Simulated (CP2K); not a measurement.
## SrB6: geometry relaxation (part 3 of 4)

SrB6 (Pm-3m, 7 atoms in the cell); DFT, PBE, Gaussian and plane waves, basis SZV-MOLOPT-SR-GTH, GTH potentials (CP2K 2026.2); 5×5×5 k-mesh. The structure derives from an entry of the Crystallography Open Database. The geometry comes from this level: r2SCAN.

Geometry of the input (Å; fractional positions):
```
4.1884  0.0000  0.0000
0.0000  4.1884  0.0000
-0.0000  -0.0000  4.1884
Sr 0.0000  0.0000  0.0000
B  0.5000  0.5000  0.2034
B  0.5000  0.5000  0.7966
B  0.2034  0.5000  0.5000
B  0.7966  0.5000  0.5000
B  0.5000  0.2034  0.5000
B  0.5000  0.7966  0.5000
```

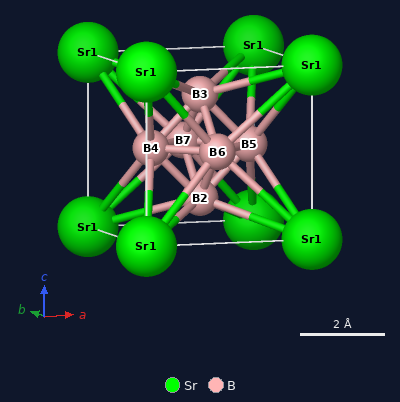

**Figure 1.** The input geometry (ball-and-stick view of the cell of the calculation, seen slightly off an axis; atoms are numbered from 1 in the order of the input).

### The program's output, continued
```
 FORCES| Atomic forces [hartree/bohr]
 FORCES|   Atom     x               y               z               |f|
 FORCES|      1  2.15811013E-10  2.15604238E-10  2.15601548E-10   3.73555361E-10
 FORCES|      2 -2.18704824E-12 -1.66027214E-12  1.42199821E-03   1.42199821E-03
 FORCES|      3 -5.83241385E-12 -5.35411678E-12 -1.42199821E-03   1.42199821E-03
 FORCES|      4  1.42199821E-03 -1.66528495E-12 -1.62426787E-12   1.42199821E-03
 FORCES|      5 -1.42199820E-03 -5.34971326E-12 -5.30760088E-12   1.42199820E-03
 FORCES|      6 -2.18702896E-12  1.42199821E-03 -1.61993261E-12   1.42199821E-03
 FORCES|      7 -5.83264277E-12 -1.42199821E-03 -5.31401260E-12   1.42199821E-03
 FORCES| Sum     2.07550157E-10  1.97524979E-10  1.97521272E-10
 FORCES| Total atomic force                                       3.48005514E-10

 STRESS| Analytical stress tensor [bar]
 STRESS|                        x                   y                   z
 STRESS|      x       -1.28580108160E+03   2.27567379149E-04   2.27567139445E-04
 STRESS|      y        2.27567379149E-04  -1.28580108215E+03   2.27412333347E-04
 STRESS|      z        2.27567139445E-04   2.27412333347E-04  -1.28580108261E+03
 STRESS| 1/3 Trace                                            -1.28580108212E+03
 STRESS| Determinant                                          -2.12579489987E+09

 STRESS| Eigenvectors and eigenvalues of the analytical stress tensor [bar]
 STRESS|                        1                   2                   3
 STRESS| Eigenvalues  -1.28580130984E+03  -1.28580130943E+03  -1.28580062709E+03
 STRESS|      x          -0.279732850529     -0.766650046612      0.577924941809
 STRESS|      y          -0.523962664661      0.626314889383      0.577228538257
 STRESS|      z           0.804495281761      0.141341308071      0.576896850621

 SPGR STRESS| Symmetrized stress tensor [GPa]
 SPGR STRESS|                        x                   y                   z
 SPGR STRESS|      x       -1.28580108212E-01   1.23781787796E-25   1.23781787796E-25
 SPGR STRESS|      y        1.23781787796E-25  -1.28580108212E-01   1.23781787796E-25
 SPGR STRESS|      z        1.23781787796E-25   1.23781787796E-25  -1.28580108212E-01
 SPGR STRESS| 1/3 Trace                                            -1.28580108212E-01
 SPGR STRESS| Determinant                                          -2.12579489987E-03

 SPGR STRESS| Eigenvectors and eigenvalues of the symmetrized stress tensor [GPa]
 SPGR STRESS|                        1                   2                   3
 SPGR STRESS| Eigenvalues  -1.28580108212E-01  -1.28580108212E-01  -1.28580108212E-01
 SPGR STRESS|      x           0.000000000000      0.000000000000      1.000000000000
 SPGR STRESS|      y           0.000000000000      1.000000000000      0.000000000000
 SPGR STRESS|      z           1.000000000000      0.000000000000      0.000000000000

 OPT| **************************************************************************
 OPT| Step number                                                              4
 OPT| Optimization method                                                   BFGS
 OPT| Total energy [hartree]                                      -47.6061426844
 OPT| Internal pressure [bar]                                   -1285.8010821212
 OPT| Effective energy change [hartree]                            -0.0001202366
 OPT| Predicted energy change [hartree]                            -0.0001000891
 OPT| Scaling factor                                                0.0000000000
 OPT| Step size                                                     0.0134799227
 OPT| Trust radius                                                  0.4724315332
 OPT| Decrease in energy                                                     YES
 OPT| Used time [s]                                                        7.795
 OPT|
 OPT| Maximum step size                                             0.0134799227
 OPT| Convergence limit for maximum step size                       0.0030000000
 OPT| Maximum step size is converged                                          NO
 OPT|
 OPT| RMS step size                                                 0.0052039424
 OPT| Convergence limit for RMS step size                           0.0015000000
 OPT| RMS step size is converged                                              NO
 OPT|
 OPT| Maximum gradient                                              0.0014013477
 OPT| Convergence limit for maximum gradient                        0.0003000000
 OPT| Maximum gradient is converged                                           NO
 OPT|
 OPT| RMS gradient                                                  0.0006672518
 OPT| Convergence limit for RMS gradient                            0.0003000000
 OPT| RMS gradient is converged                                               NO
 OPT|
 OPT| Pressure deviation [bar]                                  -1285.8010821212
 OPT| Pressure tolerance [bar]                                    300.0000000000
 OPT| Pressure is converged                                                   NO
 OPT| **************************************************************************
 OPT| Estimated peak process memory after this step [MiB]                    217

 --------------------------
 OPTIMIZATION STEP:      5
 --------------------------

 CELL| Volume [angstrom^3]:                                            76.773428
 CELL| Vector a [angstrom]:       4.250     0.000     0.000   |a| =     4.250144
 CELL| Vector b [angstrom]:       0.000     4.250     0.000   |b| =     4.250144
 CELL| Vector c [angstrom]:       0.000     0.000     4.250   |c| =     4.250144
 CELL| Angle (b,c), alpha [degree]:                                    90.000000
 CELL| Angle (a,c), beta  [degree]:                                    90.000000
 CELL| Angle (a,b), gamma [degree]:                                    90.000000
 CELL| Numerically orthorhombic:                                             YES
 CELL| Periodicity                                                           XYZ

 Extrapolation method: initial_guess

 Number of electrons:                                                         28
 Number of occupied orbitals:                                                 14
 Number of molecular orbitals:                                                27

 Number of orbital functions:                                                 29
 Number of independent orbital functions:                                     29

 SCF WAVEFUNCTION OPTIMIZATION

  ------------------------------------------------------------------------------
     1 Broy./Diag. 0.30E+00    0.6     1.91510874       -47.9088020630 -4.79E+01
     2 Broy./Diag. 0.30E+00    0.7     0.02876082       -47.0541047316  8.55E-01
     3 Broy./Diag. 0.30E+00    0.7     0.11725778       -47.6123325814 -5.58E-01
     4 Broy./Diag. 0.30E+00    0.7     0.00111271       -47.6343648450 -2.20E-02
     5 Broy./Diag. 0.30E+00    0.7     0.00382466       -47.6110115950  2.34E-02
     6 Broy./Diag. 0.30E+00    0.7     0.00013434       -47.6083021691  2.71E-03
     7 Broy./Diag. 0.30E+00    0.7     0.00016923       -47.6063248584  1.98E-03
     8 Broy./Diag. 0.30E+00    0.7     0.00000448       -47.6062387177  8.61E-05
     9 Broy./Diag. 0.30E+00    0.7     0.00000373       -47.6061551779  8.35E-05
    10 Broy./Diag. 0.30E+00    0.7     0.00000004       -47.6061492855  5.89E-06

  *** SCF run converged in    10 steps ***

  Electronic density on regular grids:        -27.9999999993        0.0000000007
  Core density on regular grids:               27.9999999954       -0.0000000046
  Total charge density on r-space grids:       -0.0000000039
  Total charge density g-space grids:          -0.0000000039

  Overlap energy of the core charge distribution:               0.00000070821693
  Self energy of the core charge distribution:                -95.12638218839476
  Core Hamiltonian energy:                                     26.21481443461570
  Hartree energy:                                              32.42194744630938
  Exchange-correlation energy:                                -11.11652968626051
  Electronic entropic energy:                                  -0.00000000000000
  Fermi energy:                                                 0.35758537574326

  Total energy:                                               -47.60614928551325
  Total energy (extrapolated to T->0):                        -47.60614928551325

 ENERGY| Total FORCE_EVAL ( QS ) energy [hartree]            -47.606151194508477

 FORCES| Atomic forces [hartree/bohr]
 FORCES|   Atom     x               y               z               |f|
 FORCES|      1  2.16280824E-10  2.16286448E-10  2.16046662E-10   3.74477480E-10
 FORCES|      2 -2.75961267E-12 -2.72166732E-12  1.74196795E-04   1.74196795E-04
 FORCES|      3 -6.50103234E-12 -6.46396129E-12 -1.74196800E-04   1.74196800E-04
 FORCES|      4  1.74196800E-04 -2.72139893E-12 -2.77715692E-12   1.74196800E-04
 FORCES|      5 -1.74196794E-04 -6.46305447E-12 -6.37709948E-12   1.74196794E-04
 FORCES|      6 -2.79680220E-12  1.74196800E-04 -2.77430391E-12   1.74196800E-04
 FORCES|      7 -6.39684609E-12 -1.74196794E-04 -6.37506300E-12   1.74196794E-04
 FORCES| Sum     2.03461634E-10  2.03464317E-10  1.93417555E-10
 FORCES| Total atomic force                                       3.46705517E-10

 STRESS| Analytical stress tensor [bar]
 STRESS|                        x                   y                   z
 STRESS|      x       -5.57666846943E+02   2.27417702039E-04   2.27417327708E-04
 STRESS|      y        2.27417702039E-04  -5.57666845717E+02   2.27417564397E-04
 STRESS|      z        2.27417327708E-04   2.27417564397E-04  -5.57666845604E+02
 STRESS| 1/3 Trace                                            -5.57666846088E+02
 STRESS| Determinant                                          -1.73430101359E+08

 STRESS| Eigenvectors and eigenvalues of the analytical stress tensor [bar]
 STRESS|                        1                   2                   3
 STRESS| Eigenvalues  -5.57667073935E+02  -5.57667073076E+02  -5.57666391252E+02
 STRESS|      x           0.816409273583     -0.031270623610      0.576626435491
 STRESS|      y          -0.434470494776     -0.691042347975      0.577664143317
 STRESS|      z          -0.380409367888      0.722137536349      0.577759544637

 SPGR STRESS| Symmetrized stress tensor [GPa]
 SPGR STRESS|                        x                   y                   z
 SPGR STRESS|      x       -5.57666846088E-02   2.47563575592E-25   2.47563575592E-25
 SPGR STRESS|      y        2.47563575592E-25  -5.57666846088E-02   2.47563575592E-25
 SPGR STRESS|      z        2.47563575592E-25   2.47563575592E-25  -5.57666846088E-02
 SPGR STRESS| 1/3 Trace                                            -5.57666846088E-02
 SPGR STRESS| Determinant                                          -1.73430101359E-04

 SPGR STRESS| Eigenvectors and eigenvalues of the symmetrized stress tensor [GPa]
 SPGR STRESS|                        1                   2                   3
 SPGR STRESS| Eigenvalues  -5.57666846088E-02  -5.57666846088E-02  -5.57666846088E-02
 SPGR STRESS|      x           1.000000000000      0.000000000000      0.000000000000
 SPGR STRESS|      y           0.000000000000      0.000000000000      1.000000000000
 SPGR STRESS|      z           0.000000000000      1.000000000000      0.000000000000

 OPT| **************************************************************************
 OPT| Step number                                                              5
 OPT| Optimization method                                                   BFGS
 OPT| Total energy [hartree]                                      -47.6061511945
 OPT| Internal pressure [bar]                                    -557.6668460877
 OPT| Effective energy change [hartree]                            -0.0000085101
 OPT| Predicted energy change [hartree]                            -0.0000073701
 OPT| Scaling factor                                                0.0000000000
 OPT| Step size                                                     0.0017607202
 OPT| Trust radius                                                  0.4724315332
 OPT| Decrease in energy                                                     YES
 OPT| Used time [s]                                                        7.851
 OPT|
 OPT| Maximum step size                                             0.0017607202
 OPT| Convergence limit for maximum step size                       0.0030000000
 OPT| Maximum step size is converged                                         YES
 OPT|
 OPT| RMS step size                                                 0.0008303945
 OPT| Convergence limit for RMS step size                           0.0015000000
 OPT| RMS step size is converged                                             YES
 OPT|
 OPT| Maximum gradient                                              0.0001716655
 OPT| Convergence limit for maximum gradient                        0.0003000000
 OPT| Maximum gradient is converged                                          YES
 OPT|
 OPT| RMS gradient                                                  0.0000906079
 OPT| Convergence limit for RMS gradient                            0.0003000000
 OPT| RMS gradient is converged                                              YES
 OPT|
 OPT| Pressure deviation [bar]                                   -557.6668460877
 OPT| Pressure tolerance [bar]                                    300.0000000000
 OPT| Pressure is converged                                                   NO
 OPT| **************************************************************************
 OPT| Estimated peak process memory after this step [MiB]                    219

 --------------------------
 OPTIMIZATION STEP:      6
 --------------------------

 CELL| Volume [angstrom^3]:                                            76.754686
 CELL| Vector a [angstrom]:       4.250     0.000     0.000   |a| =     4.249798
 CELL| Vector b [angstrom]:       0.000     4.250     0.000   |b| =     4.249798
 CELL| Vector c [angstrom]:       0.000     0.000     4.250   |c| =     4.249798
 CELL| Angle (b,c), alpha [degree]:                                    90.000000
 CELL| Angle (a,c), beta  [degree]:                                    90.000000
 CELL| Angle (a,b), gamma [degree]:                                    90.000000
 CELL| Numerically orthorhombic:                                             YES
 CELL| Periodicity                                                           XYZ

 Extrapolation method: initial_guess

 Number of electrons:                                                         28
 Number of occupied orbitals:                                                 14
 Number of molecular orbitals:                                                27

 Number of orbital functions:                                                 29
 Number of independent orbital functions:                                     29

 SCF WAVEFUNCTION OPTIMIZATION

  ------------------------------------------------------------------------------
     1 Broy./Diag. 0.30E+00    0.5     1.91514909       -47.9094532419 -4.79E+01
     2 Broy./Diag. 0.30E+00    0.6     0.02875415       -47.0538207994  8.56E-01
     3 Broy./Diag. 0.30E+00    0.6     0.11724502       -47.6123160965 -5.58E-01
     4 Broy./Diag. 0.30E+00    0.7     0.00111331       -47.6343635186 -2.20E-02
     5 Broy./Diag. 0.30E+00    0.6     0.00382292       -47.6110160645  2.33E-02
     6 Broy./Diag. 0.30E+00    0.7     0.00013462       -47.6083019065  2.71E-03
     7 Broy./Diag. 0.30E+00    0.7     0.00016926       -47.6063252888  1.98E-03
     8 Broy./Diag. 0.30E+00    0.7     0.00000449       -47.6062390708  8.62E-05
     9 Broy./Diag. 0.30E+00    0.7     0.00000373       -47.6061554216  8.36E-05
    10 Broy./Diag. 0.30E+00    0.7     0.00000004       -47.6061495245  5.90E-06

  *** SCF run converged in    10 steps ***

  Electronic density on regular grids:        -27.9999999993        0.0000000007
  Core density on regular grids:               27.9999999954       -0.0000000046
  Total charge density on r-space grids:       -0.0000000038
  Total charge density g-space grids:          -0.0000000038

  Overlap energy of the core charge distribution:               0.00000071022673
  Self energy of the core charge distribution:                -95.12638218839476
  Core Hamiltonian energy:                                     26.21636721566432
  Hartree energy:                                              32.42092914832588
  Exchange-correlation energy:                                -11.11706441034860
  Electronic entropic energy:                                  -0.00000000000000
  Fermi energy:                                                 0.35784190783852

  Total energy:                                               -47.60614952452643
  Total energy (extrapolated to T->0):                        -47.60614952452643

 ENERGY| Total FORCE_EVAL ( QS ) energy [hartree]            -47.606151434199184
```

The PBE relaxation behind this (7 atoms in its input) took 63 s of wall time on 2 threads of Arm Neoverse N1. Command: `cp2k.psmp -i run.inp`. The host was shared with other jobs, which can slow a run.
